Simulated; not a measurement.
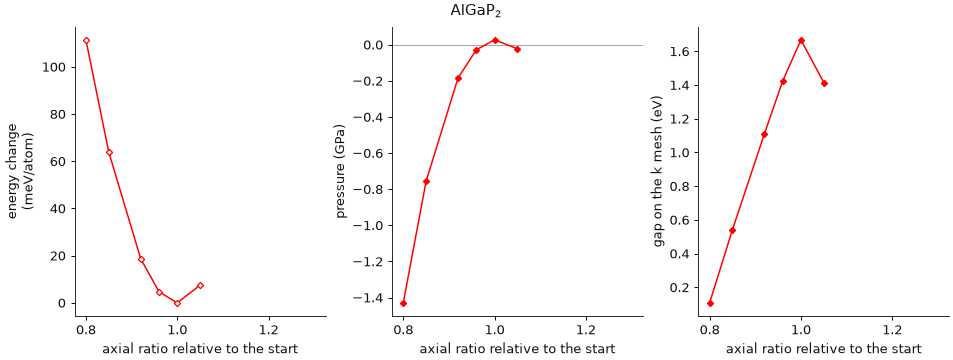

Plotted: energy change, pressure and gap on the k mesh against relative axial ratio for AlGaP₂, space group P-4m2 (No. 115).

Structure:
```xyz
4
Lattice="3.8961 0.0000 0.0000 0.0000 3.8961 0.0000 0.0000 0.0000 5.5020" Properties=species:S:1:pos:R:3 pbc="T T T"
Al    1.9480    1.9480    2.7510
Ga    0.0000    0.0000    0.0000
P     0.0000    1.9480    1.3819
P     1.9480    0.0000    4.1201
```

Computed with an electronic-structure code: deformation of a crystal at fixed volume, lengths along the axis scaled against those across it, fractional coordinates fixed, by plane-wave density functional theory with PAW datasets, free energies less that of the undisturbed cell, pressure positive in compression; scalar-relativistic. Level: PBE, no spin polarisation.

```
       setting                              value
   wave cutoff                             420 eV
        k mesh                              8×8×6
   occupations                           Gaussian
smearing width                            0.05 eV
       k shift             (0, 0, 0) (mesh steps)
         start                            relaxed
          path                         tetragonal
axis direction  (0, 0, 1) (Cartesian unit vector)
```

The points at relative axial ratio 1.10, 1.20 and 1.30 are left out of the plot. What values does the calculation give there?

| axial ratio relative to the start | energy change (meV/atom) | pressure (GPa) | gap on the k mesh (eV) |
| --- | --- | --- | --- |
| 1.10 | 30 | −0.166 | 1.168 |
| 1.20 | 122 | −0.612 | 0.571 |
| 1.30 | 272 | −1.052 | 0.000 |

Keep in mind: gap closes along the scan on a mesh chosen for the insulator; the atomic fractions, and in a volume scan the shape, are frozen while scaling, which makes layered, chain and framework solids too stiff.

Time and hardware: 9 of the runs behind this (PBE single point; inputs of 4 atoms) took 8 to 10 s of wall time each (median 9 s), on one thread of Arm Neoverse V2. Launch command: `dft run input.yaml --threads 1 --pin off --max-ram 2560MiB --backend cpu --events-out ev --progress --plain --runs-dir out`. The hosts were shared, and the program was a development build.
